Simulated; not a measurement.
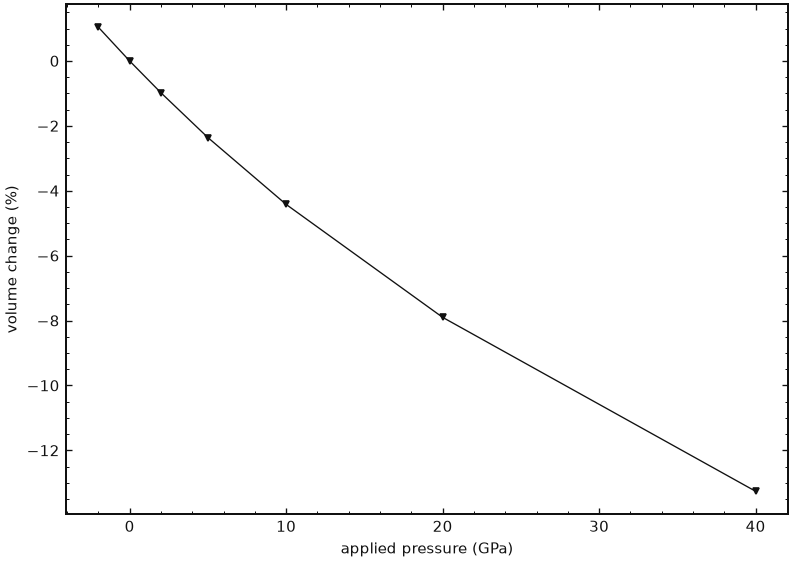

The picture above shows the volume change against applied pressure.

How it was computed, with an electronic-structure code: volume, enthalpy and cell of a crystal along a series of hydrostatic pressures at zero temperature, keeping its symmetry; changes are against the given cell; the k mesh follows the cell and the gap; plane waves with PAW datasets, Γ-centred k mesh; energies extrapolated to zero smearing. Level: PBEsol, no spin polarisation.

Question: For which of these solids was it computed?
A. MoPt₂, Immm (No. 71), 14.9 Å³/atom
B. S, R-3 (No. 148), 22.9 Å³/atom
C. Ga₂Os, Fddd (No. 70), 14.0 Å³/atom

Answer: C, Ga₂Os: volume change from −13.26 % to 1.04 %. The others give: MoPt₂, volume change from −17.04 % to 0.35 %; S, volume change from −49.49 % to 0.00 %.

For MoPt₂, limits of the calculation: far from the equilibrium volume.

For S, limits of the calculation: a crossing between the sampled k points may be missed; narrow smearing for a metal.

Cost: 21 timed runs behind this (inputs of 3 to 6 atoms) took 47 s to 4.8 min of wall time each (median 2.3 min), on 1 to 2 threads of various Arm Neoverse and Intel Xeon processors. The hosts were shared, and the program was a development build.
